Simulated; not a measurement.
BaGaSnH: band-structure calculation

BaGaSnH (4 atoms in the cell), computed with DFT, LDA, all-electron LAPW, scalar-relativistic, no spin polarisation.

The structure derives from an entry of the Crystallography Open Database. It belongs to a series of runs on one base structure; here: volume scaled by 1.01.

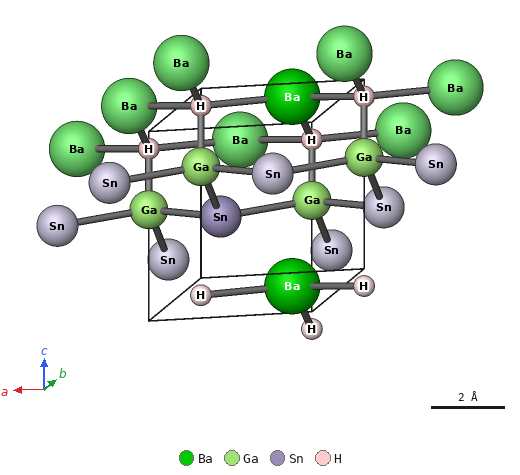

Figure 1. The structure as given in the input (ball-and-stick view of the cell of the calculation, seen at an oblique angle; neighbours outside the cell are drawn fainter). An atom can appear more than once, as a periodic image. Near neighbours in the periodic cell (some may lie outside the picture): Ba has 3 H at 2.71 Å; Ga has 1 H at 1.75 Å and 3 Sn at 2.75 Å; Sn has 3 Ga at 2.75 Å; H has 3 Ba at 2.71 Å and 1 Ga at 1.75 Å.

Input
```yaml
crystal:
  lattice:
    - [4.6066543502, 0.0, 0.0]
    - [-2.3033271751, 3.9894796937, 0.0]
    - [0.0, 0.0, 5.4437257138]
  atoms:
    - { symbol: Ba, position: [0.3333333333, 0.6666666667, 0.0] }
    - { symbol: Ga, position: [0.0, 0.0, 0.5877] }
    - { symbol: Sn, position: [0.6666666667, 0.3333333333, 0.4594] }
    - { symbol: H, position: [0.0, 0.0, 0.9092] }
kpoints:
  mp_grid: { grid: [6, 6, 5] }
  band_path:
    path:
      - [0.0, 0.0, 0.0]
      - [0.5, 0.0, 0.0]
      - [0.3333333333, 0.3333333333, 0.0]
      - [0.0, 0.0, 0.0]
      - [0.0, 0.0, 0.5]
      - [0.5, 0.0, 0.5]
      - [0.3333333333, 0.3333333333, 0.5]
      - [0.0, 0.0, 0.5]
      - [0.5, 0.0, 0.5]
    npoints: 5
scf:
  occupations: { method: fermi_dirac, width: 0.02 }
hamiltonian:
  xc: lda
  pseudopotentials: { kind: all_electron, lapw: { basis_error: 0.0005 } }
output:
  forces: true
  stress: true
  eigenvalues: true
```

Command:
```bash
dft run input.yaml --threads 1 --pin off --max-ram 4096MiB --backend cpu --events-out ev --progress --plain --runs-dir out
```

Log
```
LAPW: plane waves up to 10.127 Å⁻¹, error target 5.0e-4 eV per atom; small_component_spin mean_spin; H in spheres of 0.584 Å, 1 of its electrons in bands, Dirac shells []; Ga in spheres of 1.166 Å, 21 of its electrons in bands, Dirac shells []; Sn in spheres of 1.210 Å, 32 of its electrons in bands, Dirac shells []; Ba in spheres of 1.210 Å, 28 of its electrons in bands, Dirac shells [] (how accurate: hamiltonian.pseudopotentials.lapw.basis_error, Limitations)
Engine: dft, aarch64-unknown-linux-gnu
Pseudopotentials: kind: all_electron
Pseudopotential: Ba, LAPW, valence charge 28, lapw/all_electron/scalar/gaussian/Ba, Koelling and Harmon's equation, gaussian nucleus
Pseudopotential: Ga, LAPW, valence charge 21, lapw/all_electron/scalar/gaussian/Ga, Koelling and Harmon's equation, gaussian nucleus
Pseudopotential: Sn, LAPW, valence charge 32, lapw/all_electron/scalar/gaussian/Sn, Koelling and Harmon's equation, gaussian nucleus
Pseudopotential: H, LAPW, valence charge 1, lapw/all_electron/scalar/gaussian/H, Koelling and Harmon's equation, gaussian nucleus
Functional definition: SPW92
  exchange = slater_x
  correlation = pw_c
Crystal: 4 atoms, lattice volume = 100.046 Å³
Basis set: ecut = 390.7590652762144 eV, 1763 PW (Γ), exchange–correlation at level 2
Bands: 50, of which v1, the nominal top of the filled ones, is band 41 counted from 1 (40 counted from 0)
Symmetry: 6 space group operations
Space group: P3m1 (ITA 156), of the structure as read, at distance tolerance 4.6e-5 Å
k-points: 27 of 180 (time reversal used)
Non-local potential: Ba, projectors of the file, none
Non-local potential: Ga, projectors of the file, none
Non-local potential: Sn, projectors of the file, none
Non-local potential: H, projectors of the file, none
Initial density: superposition of atomic densities (chi_scale 0.1, normalization cell, long waves kept (reshape's long-wave potential 0.00 eV rms))
Initial wavefunctions: plane waves of lowest kinetic energy (no species holds an atomic orbital)
Functional: x = slater, c = lda
iter 1 solved again at ethr=1.32e-3 eV; its pass at ethr=1.00e-1 eV (dr2=1.08e0 eV) is discarded
SCF iter   1: F=—  HF=-441989.622646 eV  |F-HF|=—  |Δ(HF+E_count)|=         —  Δρ=2.90e-2  dr2=1.08e0  ethr=1.32e-3  ⟨swp⟩=2.0  Hψ=8521  notcnv=0
preconditioner: auto → Resta (q_TF=auto, 2.639 Å⁻¹)  ε∞=2.7  [insulator: Δε(μ)=0.276 eV  Ē_g=16.877 eV  σ=0.020 eV  W_gap=1.00  n_scr=22 (ndim 8)  ℏωp=22.3 eV  f_vac=0.002  D(μ)=0.00/eV (n_scr^D=0)  ε∞_Penn≈2.7]
SCF iter   2: F=—  HF=-441989.247097 eV  |F-HF|=—  |Δ(HF+E_count)|=   3.76e-1  Δρ=1.36e-2  dr2=2.60e-1  ethr=1.32e-3  ⟨swp⟩=3.0  Hψ=4292  notcnv=0
iter 3 solved again at ethr=2.82e-5 eV; its pass at ethr=3.17e-4 eV (dr2=2.31e-2 eV) is discarded
SCF iter   3: F=—  HF=-441989.186764 eV  |F-HF|=—  |Δ(HF+E_count)|=   6.03e-2  Δρ=4.28e-3  dr2=2.31e-2  ethr=2.82e-5  ⟨swp⟩=2.0  Hψ=7130  notcnv=0
SCF iter   4: F=—  HF=-441989.159022 eV  |F-HF|=—  |Δ(HF+E_count)|=         —  Δρ=2.11e-3  dr2=5.93e-3  ethr=2.82e-5  ⟨swp⟩=3.0  Hψ=4321  notcnv=0
the basis was enlarged: its passes take 271.1 KiB over the memory plan, 1 of 1 planned eigensolver slots
SCF iter   5: F=—  HF=-441989.158796 eV  |F-HF|=—  |Δ(HF+E_count)|=   2.26e-4  Δρ=6.33e-4  dr2=5.97e-4  ethr=7.23e-6  ⟨swp⟩=2.0  Hψ=3950  notcnv=0
SCF iter   6: F=—  HF=-441989.158648 eV  |F-HF|=—  |Δ(HF+E_count)|=   1.48e-4  Δρ=2.24e-4  dr2=7.05e-5  ethr=7.28e-7  ⟨swp⟩=3.0  Hψ=3972  notcnv=0
SCF iter   7: F=—  HF=-441989.158664 eV  |F-HF|=—  |Δ(HF+E_count)|=   1.63e-5  Δρ=5.23e-5  dr2=3.30e-6  ethr=8.60e-8  ⟨swp⟩=3.0  Hψ=3953  notcnv=0
SCF iter   8: F=—  HF=-441989.158664 eV  |F-HF|=—  |Δ(HF+E_count)|=   3.28e-7  Δρ=1.63e-5  dr2=4.15e-7  ethr=4.02e-9  ⟨swp⟩=3.0  Hψ=3941  notcnv=0
SCF iter   9: F=-441989.158664 eV  HF=-441989.158664 eV  |F-HF|=1.48e-8  |Δ(HF+E_count)|=   8.67e-8  Δρ=4.97e-6  dr2=3.23e-8  ethr=5.07e-10  ⟨swp⟩=3.0  Hψ=3982  notcnv=0
SCF 1 converged in 9 iterations: F = -441989.158664 eV  dr2 = 3.23e-8
NSCF: frozen V_eff on 41 k-points
SCF converged after 9 iterations
Free energy (F): -441989.158664 eV
Harris-Foulkes:  -441989.158664 eV  (|F-HF|=1.48e-8)
Internal energy: -441989.158652 eV  (E = F + TS)
E sigma→0 (E₀):  -441989.158658 eV
Entropy (-TS):   -0.000012 eV (-0.003 meV/atom)
Fermi energy:    10.330231 eV
--- Per-component energies (eV) ---
  E_band       = -8337.372430
  E_kinetic    = 466071.462194
  E_xc         = -11564.894249
  E_electrostatic = -896495.726597  (all electrons and nuclei)
  E_smearing   = -0.000012  (= −TS)
  E_closure    = 0.000000  (closes the sum)
  E_atoms      = -441973.161636  (free atoms, spherical and without spin; not in F)
  Σ components = -441989.158664   (vs F -441989.158664, Δ=0.00e0)
  Basis errors (estimates in eV, not in F): energy 2.3e-4 per atom: plane waves 2.2e-4 (1.4e-4 summed), levels above the bands 3.5e-117, relativity 9.7e-9, radial functions 1.5e-5, core shells 6.1e-8; eigenvalues (radial functions only) 5.9e-6; not estimated: angular momenta, meshes, grids; target (lapw.basis_error) 5.0e-4; muffin-tin radii H 0.584 Å, Ga 1.166 Å, Sn 1.210 Å, Ba 1.210 Å
--- Forces (eV/Å), atoms counted from 1 ---
  atom   1  Ba     0.00000000     0.00000000    -0.04419457
  atom   2  Ga     0.00000000     0.00000000     0.05613313
  atom   3  Sn     0.00000000     0.00000000     0.05834197
  atom   4  H      0.00000000    -0.00000000    -0.07029790
  max |Σ_I F_I| component: 1.74e-5 eV/Å
--- Stress (GPa, compression-positive) ---
       -4.099050       0.000000       0.000000
        0.000000      -4.099050       0.000000
        0.000000       0.000000      -3.901864
  P = ⅓ Tr σ = -4.0333 GPa (-40.333 kbar)
--- Band table (eV; the first three rows and the last of 27) ---
  k-point 0: bands = ["-457.7774", "-457.7774", "-457.7680", "-457.7680", "-457.7645", "-226.9085", "-164.2974", "-164.2859", "-164.2859", "-132.5190", "-118.0560", "-83.7467", "-83.7342", "-83.7342", "-73.9856", "-73.9856", "-73.9402", "-73.4259", "-73.4206", "-73.4206", "-73.4119", "-73.4119", "-17.7222", "-10.4571", "-10.4571", "-10.3905", "-10.3905", "-10.3792", "-4.6293", "-4.5777", "-4.5777", "-4.5465", "-4.5465", "-2.9910", "-2.7394", "-2.7394", "1.0530", "5.6640", "8.8471", "9.7518", "9.7518", "10.7121", "13.2405", "13.2405", "13.4703", "13.7334", "13.7334", "14.0855", "14.0855", "14.6083"]
  k-point 1: bands = ["-457.7774", "-457.7774", "-457.7680", "-457.7680", "-457.7645", "-226.9085", "-164.2974", "-164.2859", "-164.2859", "-132.5190", "-118.0560", "-83.7467", "-83.7342", "-83.7342", "-73.9856", "-73.9856", "-73.9402", "-73.4259", "-73.4206", "-73.4206", "-73.4119", "-73.4119", "-17.7217", "-10.4570", "-10.4570", "-10.3907", "-10.3907", "-10.3790", "-4.6285", "-4.5775", "-4.5775", "-4.5467", "-4.5467", "-3.0439", "-2.7377", "-2.7377", "1.2431", "5.3145", "9.1064", "9.8875", "9.8875", "10.7594", "12.4402", "12.4402", "13.0878", "13.2870", "13.2870", "14.7926", "15.2042", "15.2042"]
  k-point 2: bands = ["-457.7774", "-457.7774", "-457.7680", "-457.7680", "-457.7645", "-226.9085", "-164.2974", "-164.2859", "-164.2859", "-132.5190", "-118.0560", "-83.7467", "-83.7342", "-83.7342", "-73.9856", "-73.9856", "-73.9402", "-73.4259", "-73.4206", "-73.4206", "-73.4119", "-73.4119", "-17.7208", "-10.4570", "-10.4570", "-10.3909", "-10.3909", "-10.3786", "-4.6272", "-4.5773", "-4.5773", "-4.5470", "-4.5470", "-3.1244", "-2.7350", "-2.7350", "1.5928", "4.7558", "9.7201", "10.1891", "10.1891", "10.4575", "11.7407", "11.7407", "12.6954", "12.6954", "12.7989", "15.6222", "16.4188", "16.8331"]
  k-point 26: bands = ["-457.7774", "-457.7774", "-457.7680", "-457.7680", "-457.7645", "-226.9085", "-164.2974", "-164.2859", "-164.2859", "-132.5190", "-118.0560", "-83.7467", "-83.7342", "-83.7342", "-73.9856", "-73.9856", "-73.9402", "-73.4259", "-73.4206", "-73.4206", "-73.4119", "-73.4119", "-17.6964", "-10.4553", "-10.4549", "-10.3930", "-10.3908", "-10.3735", "-4.6191", "-4.5867", "-4.5706", "-4.5539", "-4.5416", "-3.0485", "-2.9556", "-2.9430", "3.3538", "3.4169", "6.8629", "7.8584", "9.3956", "12.8694", "13.1160", "13.4744", "14.1260", "14.1854", "14.4504", "15.9638", "16.4560", "16.4995"]
```

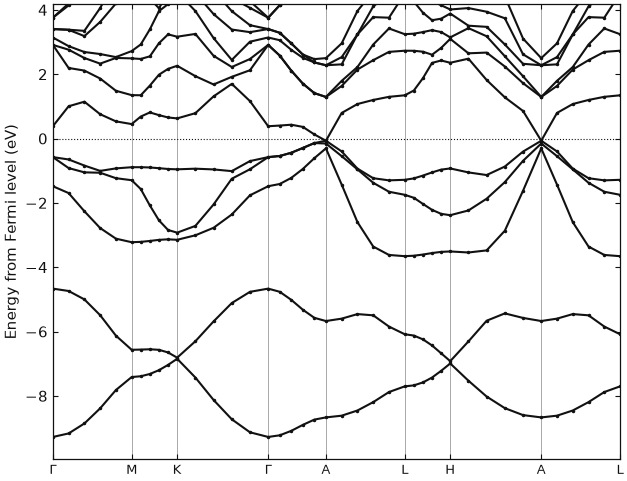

Figure 2. Band structure along Γ–M–K–Γ–A–L–H–A–L, with energies from the Fermi level.

Key numbers

| quantity | value |
| --- | --- |
| outcome | converged |
| space group (tolerance 0.01 Å) | P3m1 (156) |
| electrons in bands (core shells apart) | 82 |
| free energy | −441989.1587 eV |
| Fermi energy | 10.330 eV |
| pressure | −4.03 GPa |
| largest force (length of the vector) | 0.070 eV/Å |
| hardware | 1 thread of Arm Neoverse V2, 24 GiB of memory available, shared host |
| wall time | 2.1 min |
| peak memory | 0.57 GiB |
